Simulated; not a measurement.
This input was run:

```
crystal:
  lattice:
    - [6.3710095759, 0.0, 0.0]
    - [-3.185504788, 5.5174561405, 0.0]
    - [0.0, 0.0, 23.6651285402]
  atoms:
    - { symbol: Zr, position: [0.3333333333, 0.1666666667, 0.3380501393] }
    - { symbol: Zr, position: [0.3333333333, 0.6666666667, 0.3380501393] }
    - { symbol: Zr, position: [0.8333333333, 0.1666666667, 0.3380501393] }
    - { symbol: Zr, position: [0.8333333333, 0.6666666667, 0.3380501393] }
    - { symbol: Zr, position: [0.1666666667, 0.3333333333, 0.4460167131] }
    - { symbol: Zr, position: [0.1666666667, 0.8333333333, 0.4460167131] }
    - { symbol: Zr, position: [0.6666666667, 0.3333333333, 0.4460167131] }
    - { symbol: Zr, position: [0.6666666667, 0.8333333333, 0.4460167131] }
    - { symbol: Zr, position: [0.3333333333, 0.1666666667, 0.5539832869] }
    - { symbol: Zr, position: [0.3333333333, 0.6666666667, 0.5539832869] }
    - { symbol: Zr, position: [0.8333333333, 0.1666666667, 0.5539832869] }
    - { symbol: Zr, position: [0.8333333333, 0.6666666667, 0.5539832869] }
    - { symbol: Zr, position: [0.1666666667, 0.3333333333, 0.6619498607] }
    - { symbol: Zr, position: [0.1666666667, 0.8333333333, 0.6619498607] }
    - { symbol: Zr, position: [0.6666666667, 0.3333333333, 0.6619498607] }
    - { symbol: Zr, position: [0.6666666667, 0.8333333333, 0.6619498607] }
basis:
  ecutwfc: 420
kpoints:
  mp_grid: { grid: [4, 4, 1] }
hamiltonian:
  xc: pbe
  dispersion: d3bj
scf:
  occupations: { method: gaussian, width: 0.1 }
output:
  forces: true
  eigenvalues: true
  write_density: true
  write_potential: true
  elf: true
  volumetric_format: npy
relax:
  adjacent_minimum: "off"
  f_tol: 0.03
  max_steps: 70
  constraints: [{ sites: [0, 1, 2, 3, 4, 5, 6, 7] }]
efield:
  axis: 3
  dipole_correction: true
  ramp_width: 0.04
```

Launched with:
```bash
dft run input.yaml --threads 4 --pin off --max-ram 10240MiB --backend cpu --events-out ev --progress --plain --runs-dir out
```

What does the potential across the slab give for the work function?

The work function is 4.25 eV on the top face and 4.23 eV on the bottom face. The two vacuum levels nearly agree, so the slab has next to no dipole along its normal. The outermost atoms are 7.6 Å apart, which leaves 16.0 Å of vacuum in a cell 23.7 Å high.

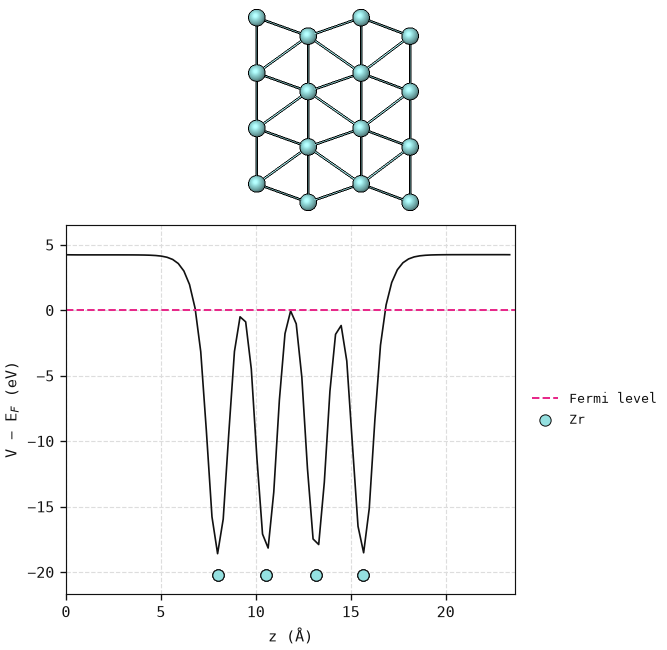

Plane-averaged electrostatic potential energy of an electron across the slab; circles at the bottom mark the heights of the atoms (positions after relaxation). The structure is drawn too.

A run of the PBE+D3(BJ) relaxation behind this (16 atoms in its input) took 69 s (wall time) on 4 threads of Intel Xeon at 2.7 GHz, with a peak memory of 1.8 GiB. The host was shared with other jobs. The program was a development build.
